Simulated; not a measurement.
Single-point calculation of InSb (part 2 of 2)

InSb (slab, 16 atoms in the cell); DFT PBE+D3(BJ), scalar-relativistic, plane waves, PAW, no spin polarisation; cutoff 420 eV, 3×3×1 k-mesh, Gaussian smearing of 0.1 eV. The structure derives from an entry of the Crystallography Open Database. It belongs to a series of runs on one base structure; here: the slab at its places in the relaxed adsorbed structure.

Geometry of the input (Å; fractional positions):
```
9.2586  0.0000  0.0000
-4.6293  8.0182  0.0000
0.0000  0.0000  22.7248
Sb 0.5000  0.0000  0.3520
Sb 0.5000  0.5000  0.3520
Sb 0.0000  0.0000  0.3520
Sb 0.0000  0.5000  0.3520
In 0.1667  0.8333  0.3936
In 0.1667  0.3333  0.3936
In 0.6667  0.8333  0.3936
In 0.6667  0.3333  0.3936
Sb 0.6581  0.8251  0.5228
Sb 0.6667  0.3333  0.5259
Sb 0.1749  0.8331  0.5228
Sb 0.1669  0.3419  0.5228
In 0.3333  0.6667  0.5698
In 0.3284  0.1685  0.5569
In 0.8401  0.6716  0.5569
In 0.8315  0.1599  0.5569
```

### Output, continued
```
  k-point 0: bands = ["-29.5285", "-29.5281", "-29.5281", "-29.5183", "-29.5183", "-29.5177", "-29.5112", "-29.5103", "-29.5103", "-29.5035", "-29.5035", "-29.5023", "-29.4985", "-29.4976", "-29.4976", "-29.4733", "-29.4724", "-29.4724", "-29.4578", "-29.4578", "-28.5866", "-28.5866", "-28.5697", "-28.5684", "-28.5684", "-28.5437", "-28.5430", "-28.5430", "-28.5424", "-28.5424", "-28.5413", "-28.5178", "-28.5178", "-28.5174", "-28.5169", "-28.5164", "-28.5164", "-28.5148", "-28.5142", "-28.5142", "-15.5998", "-15.5866", "-15.5855", "-15.5855", "-15.5568", "-15.5568", "-15.5431", "-15.5431", "-15.5400", "-15.4926", "-15.4825", "-15.4825", "-15.4703", "-15.4703", "-15.4500", "-15.4118", "-15.4118", "-15.3911", "-15.3275", "-15.3275", "-14.7458", "-14.7287", "-14.7287", "-14.7186", "-14.6992", "-14.6992", "-14.6797", "-14.6715", "-14.6715", "-14.6697", "-14.6495", "-14.6495", "-14.6151", "-14.6112", "-14.6112", "-14.6001", "-14.6001", "-14.5854", "-14.5699", "-14.5699", "-10.9525", "-9.8919", "-9.8919", "-9.8446", "-9.7481", "-8.7314", "-8.7020", "-8.7020", "-6.4155", "-6.4155", "-6.3852", "-5.6020", "-5.6020", "-5.5651", "-4.8414", "-2.7343", "-2.7343", "-2.7178", "-2.6295", "-2.6295", "-2.6267", "-2.4343", "-1.5353", "-1.5353", "-1.5112", "-1.5112", "-1.5080", "-1.4859", "-1.3625", "-1.3625", "-0.4003", "-0.4003", "-0.3469", "-0.1767", "0.0335", "0.0335", "0.3709", "0.7712", "0.7712", "0.9478", "1.1708", "1.3325", "1.3325", "1.3594", "2.3082", "2.3290", "2.3290", "2.6538", "2.6538", "2.9805", "3.5127", "3.5127", "3.8552", "4.0276", "4.0276"]
  k-point 1: bands = ["-29.5284", "-29.5281", "-29.5280", "-29.5183", "-29.5182", "-29.5178", "-29.5110", "-29.5105", "-29.5103", "-29.5035", "-29.5034", "-29.5025", "-29.4983", "-29.4978", "-29.4976", "-29.4733", "-29.4724", "-29.4724", "-29.4578", "-29.4578", "-28.5866", "-28.5866", "-28.5697", "-28.5684", "-28.5684", "-28.5435", "-28.5430", "-28.5429", "-28.5425", "-28.5423", "-28.5416", "-28.5178", "-28.5177", "-28.5175", "-28.5168", "-28.5165", "-28.5164", "-28.5147", "-28.5143", "-28.5142", "-15.5962", "-15.5888", "-15.5829", "-15.5811", "-15.5574", "-15.5564", "-15.5476", "-15.5429", "-15.5408", "-15.4897", "-15.4833", "-15.4812", "-15.4736", "-15.4679", "-15.4534", "-15.4129", "-15.4113", "-15.3919", "-15.3283", "-15.3279", "-14.7418", "-14.7319", "-14.7262", "-14.7147", "-14.6994", "-14.6952", "-14.6809", "-14.6754", "-14.6716", "-14.6706", "-14.6528", "-14.6494", "-14.6130", "-14.6106", "-14.6081", "-14.6014", "-14.5979", "-14.5892", "-14.5730", "-14.5717", "-10.7529", "-10.2414", "-9.9104", "-9.8745", "-9.5503", "-9.0501", "-8.7293", "-8.7099", "-6.2935", "-6.2651", "-5.7903", "-5.4379", "-5.4087", "-4.9547", "-4.8530", "-3.4731", "-3.3329", "-3.2784", "-2.8920", "-2.6600", "-2.5758", "-2.4364", "-2.3439", "-2.2585", "-2.2488", "-1.8858", "-1.2928", "-1.2911", "-1.1844", "-0.9435", "-0.8944", "-0.7526", "-0.2869", "-0.0270", "-0.0022", "0.3817", "0.9289", "1.0384", "1.7139", "1.7308", "1.7995", "1.8608", "2.0814", "2.1651", "2.5560", "2.6797", "3.0126", "3.0190", "3.1759", "3.2748", "3.4532", "3.4931", "3.5502", "3.6353", "4.0862"]
  k-point 2: bands = ["-29.5283", "-29.5282", "-29.5280", "-29.5183", "-29.5181", "-29.5179", "-29.5109", "-29.5106", "-29.5103", "-29.5035", "-29.5033", "-29.5026", "-29.4982", "-29.4980", "-29.4976", "-29.4733", "-29.4724", "-29.4724", "-29.4578", "-29.4578", "-28.5866", "-28.5866", "-28.5697", "-28.5684", "-28.5684", "-28.5432", "-28.5432", "-28.5429", "-28.5425", "-28.5421", "-28.5419", "-28.5178", "-28.5176", "-28.5175", "-28.5167", "-28.5166", "-28.5164", "-28.5145", "-28.5145", "-28.5142", "-15.5930", "-15.5909", "-15.5805", "-15.5802", "-15.5586", "-15.5530", "-15.5522", "-15.5429", "-15.5413", "-15.4871", "-15.4843", "-15.4805", "-15.4765", "-15.4649", "-15.4561", "-15.4140", "-15.4105", "-15.3923", "-15.3286", "-15.3283", "-14.7370", "-14.7360", "-14.7254", "-14.7119", "-14.7010", "-14.6898", "-14.6843", "-14.6770", "-14.6719", "-14.6711", "-14.6541", "-14.6495", "-14.6114", "-14.6107", "-14.6054", "-14.6030", "-14.5956", "-14.5924", "-14.5743", "-14.5729", "-10.4231", "-10.3804", "-10.3677", "-9.6845", "-9.2093", "-9.1871", "-9.1854", "-8.5260", "-6.4786", "-5.6529", "-5.5203", "-5.4792", "-5.3941", "-4.4949", "-4.4657", "-4.4168", "-3.8529", "-2.8847", "-2.8400", "-2.8265", "-2.8170", "-2.6171", "-2.6071", "-2.5935", "-2.3448", "-1.6259", "-1.6151", "-1.6023", "-1.1061", "-1.0712", "-1.0253", "-0.8151", "-0.3158", "0.0937", "0.2624", "0.2957", "1.7551", "1.8484", "1.9325", "1.9454", "2.3231", "2.4600", "2.5079", "2.5940", "2.6071", "2.6159", "2.9271", "3.1389", "3.1517", "3.2000", "3.3940", "3.5437", "3.5715", "3.6955", "3.7957"]
```

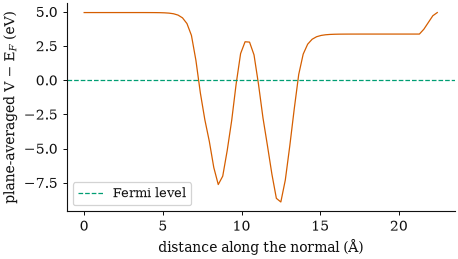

**Figure 1.** Plane average of the electrostatic potential energy of an electron across the cell, from the Fermi level. The vacuum level lies 3.37 eV above the Fermi level on the upper side and 4.94 eV on the lower.

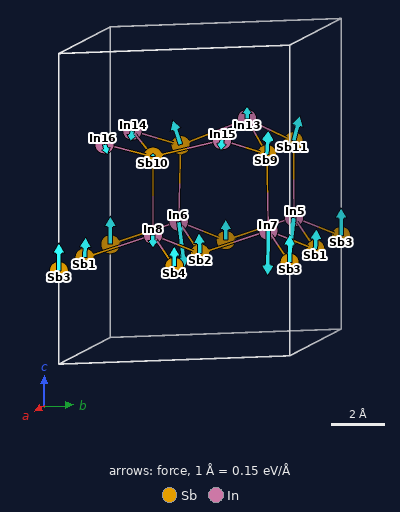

**Figure 2.** Forces on the atoms as teal arrows (ball-and-stick view of the cell of the calculation, with the vacuum cut short, seen slightly off an axis; atoms are numbered from 1 in the order of the input). The largest act on In5, In6, In7 (0.27 eV/Å); Sb3 (0.17 eV/Å); Sb9, Sb11, Sb12 (0.16 eV/Å); Sb1, Sb2, Sb4 (0.12 eV/Å). The geometry is not a stationary point of this energy.

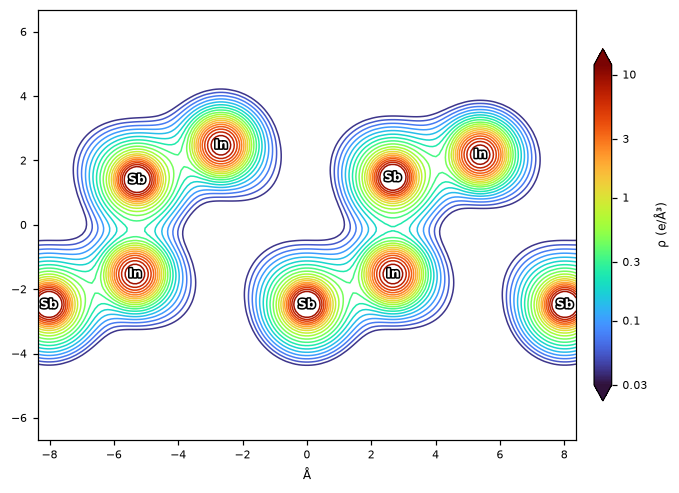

**Figure 3.** Valence electron density on the (110) plane of the calculation cell, a cut from vacuum to vacuum. In–Sb (2.82 Å): ρ at the midpoint is about 0.35 e/Å³. In–Sb (2.94 Å): ρ is about 0.27 e/Å³ halfway. In–Sb (3.01 Å): ρ is about 0.25 e/Å³ halfway. The density dies away to nearly zero in the vacuum. The plotted fields are those of the smooth pseudo-waves, so they aren't physical inside the PAW spheres.

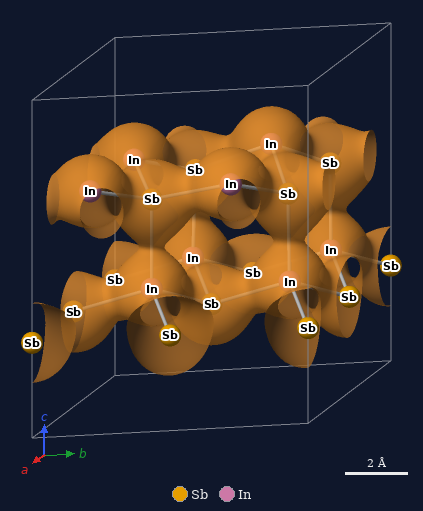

**Figure 4.** Isosurface of the valence electron density at 0.2 e/Å³ (orange), seen slightly off an axis. Sticks mark near contacts. At this value the density is joined into sheets; it holds about 85 % of the electrons treated as valence (semicore included). On the grid the lowest density along these lines, outside the cores, is 0.36 e/Å³ (In–Sb, 2.80 Å), 0.26 e/Å³ (In–Sb, 2.94 Å) and 0.24 e/Å³ (In–Sb, 3.01 Å).

### Results in brief

- outcome: converged
- electrons treated: 224
- free energy: −96659.2659 eV
- vacuum level above the Fermi level, top face: 3.37 eV
- vacuum level above the Fermi level, bottom face: 4.94 eV
- Fermi energy: −0.393 eV
- gap on the k-point mesh: 0.05 eV
- vacuum level above the Fermi level (upper face): 3.37 eV
- largest force (length of the vector): 0.272 eV/Å
- hardware: 4 threads of Intel Xeon @ 2.50GHz (Skylake/Cascade Lake), 189 GiB of memory available, shared host
- wall time: 35 s (CPU time 2.2 min)
- peak memory: 3.1 GiB
